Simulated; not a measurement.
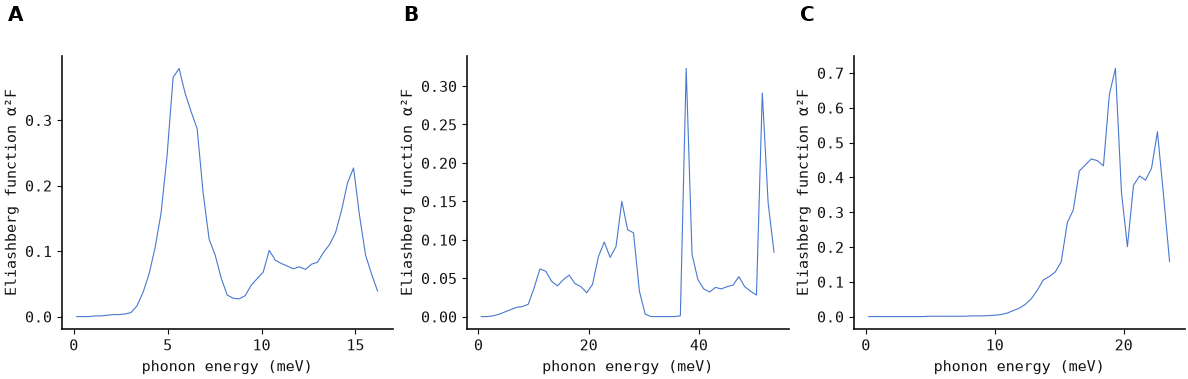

Each panel shows the Eliashberg function α²F against phonon energy for one of these solids: CaSi₂, P-3m1 (No. 164), 20.9 Å³/atom; Ir, Fm-3m (No. 225), 14.1 Å³/atom; LuAu, Pm-3m (No. 221), 21.0 Å³/atom.

How it was computed, with an electronic-structure code: plane-wave density functional theory, PAW datasets, Methfessel-Paxton smearing 0.2 eV: Eliashberg function alpha2F from a displaced supercell, averaged over each step of the axis. Level: PBEsol, no spin polarisation.

> Match the panels to the solids.

A is LuAu (Eliashberg function α²F from 0.000 to 0.379); B is CaSi₂ (Eliashberg function α²F from 0.000 to 0.323); C is Ir (Eliashberg function α²F from 0.000 to 0.713).

For CaSi₂, limits of the calculation: not converged in the fine mesh; small supercell, couplings not converged in it.

For Ir, limits of the calculation: no spin-orbit coupling, which matters for these elements; not converged in the fine mesh; small supercell, couplings not converged in it.

For LuAu, limits of the calculation: no spin-orbit coupling, which matters for these elements; not converged in the fine mesh; small supercell, couplings not converged in it.

Timing: 3 timed runs behind this (PBEsol phonon) took 38 s to 4.4 min of wall time each, on 8 threads of various AMD EPYC and Arm Neoverse processors. Launch command: `dft run input.yaml --threads 8 --pin off --max-ram 15360MiB --backend cpu --events-out ev --progress --plain --runs-dir out`. The hosts were shared with other jobs. The program was a development build.
